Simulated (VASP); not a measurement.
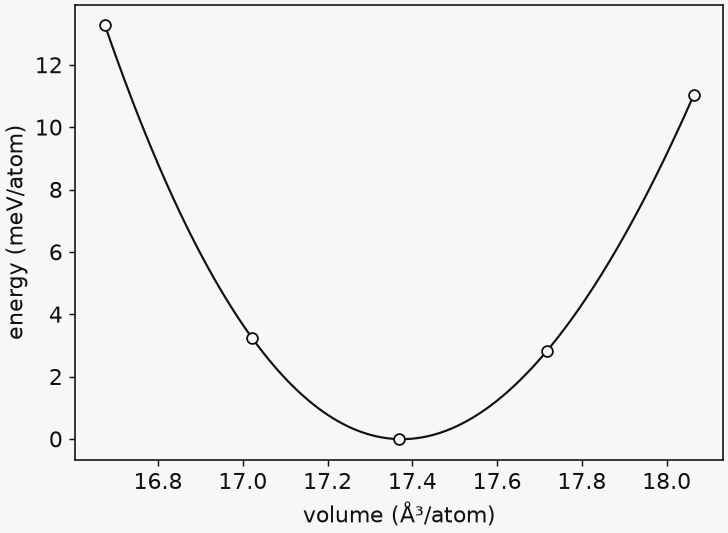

The figure shows the energy against volume.

How it was computed, with VASP 6.6.1: plane-wave DFT, no spin polarisation; energies at scaled volumes of the given cell, shape and fractions fixed, counted from the fit's minimum, third-order Birch-Murnaghan fit. Level: r2SCAN.

For which of these solids was it computed?
A. TiAu, P-6m2 (No. 187)
B. HfB₂, P6/mmm (No. 191)
C. BaTiO₃, R3m (No. 160)

A, TiAu: energy from 0.00 meV/atom to 13.27 meV/atom, V0 17.38 Å³/atom, B0 139 GPa. The others give: HfB₂, energy from 0.00 meV/atom to 14.14 meV/atom, V0 9.86 Å³/atom, B0 262 GPa; BaTiO₃, energy from 0.02 meV/atom to 13.17 meV/atom, V0 13.16 Å³/atom, B0 172 GPa.

For BaTiO₃, limits of the calculation: the atomic fractions, and in a volume scan the shape, are frozen while scaling, which makes layered, chain and framework solids too stiff.

For HfB₂, limits of the calculation: the atomic fractions, and in a volume scan the shape, are frozen while scaling, which makes layered, chain and framework solids too stiff.

For TiAu, limits of the calculation: spin-orbit coupling left out, heavy elements; the atomic fractions, and in a volume scan the shape, are frozen while scaling, which makes layered, chain and framework solids too stiff.

Timing: 18 timed runs behind this (r2SCAN equation of state; inputs of 2 to 5 atoms) took 42 s to 9.2 min of wall time each (median 59 s), on 1 to 2 MPI ranks of various AMD EPYC and Intel Xeon processors. Launch command of the longest: `mpirun -np 1 vasp_std > vasp.out`. The hosts were shared, so the times are rough.
